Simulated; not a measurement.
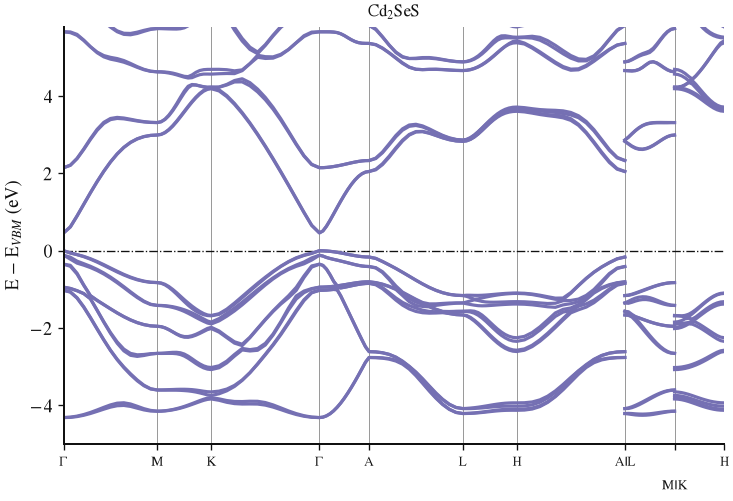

Band structure. Energies are counted from the top of the valence band.

**Which Bravais lattice do the labels of the path belong to?**

A hexagonal (primitive) lattice: the path Γ–M–K–Γ–A–L–H–A|L–M|K–H runs through the special points of its Brillouin zone.

Structure: Cd2SeS, space group P3m1 (No. 156), 4 atoms in the cell; a = 4.298 Å, c = 7.008 Å (hexagonal axes).

PBEsol, built-in PAW, spin-orbit coupling, no magnetisation, 7×7×4 k mesh, 420 eV cutoff, Fermi-Dirac smearing of 0.05 eV.

**Read off the fundamental gap and say whether it is direct.**

The material is gapped. The gap along this path is 0.46 eV and direct: both edges lie at Γ.

**How much do the top valence band and the lowest conduction band disperse along the path?**

The top valence band spans 1.7 eV and the lowest conduction band 3.7 eV.

**What are the direct gaps at L, K and M?**

The direct gaps are 3.99 eV at L, 5.86 eV at K and 3.82 eV at M.

The PAW data sets were made with another functional. LDA, GGA and most meta-GGA functionals understate gaps. The cell comes from a database of computed structures, and whether it is the stable form of this composition wasn't checked.

Run time: the PBEsol band structure with spin-orbit coupling behind this (4 atoms in its input) took 1.7 min on 2 threads of Arm Neoverse V2, with a peak memory of 1.2 GiB. Command: `dft run input.yaml --threads 2 --pin off --max-ram 5632MiB --backend cpu --events-out ev --progress --plain --runs-dir out`. The host was shared, and the program was a development build.
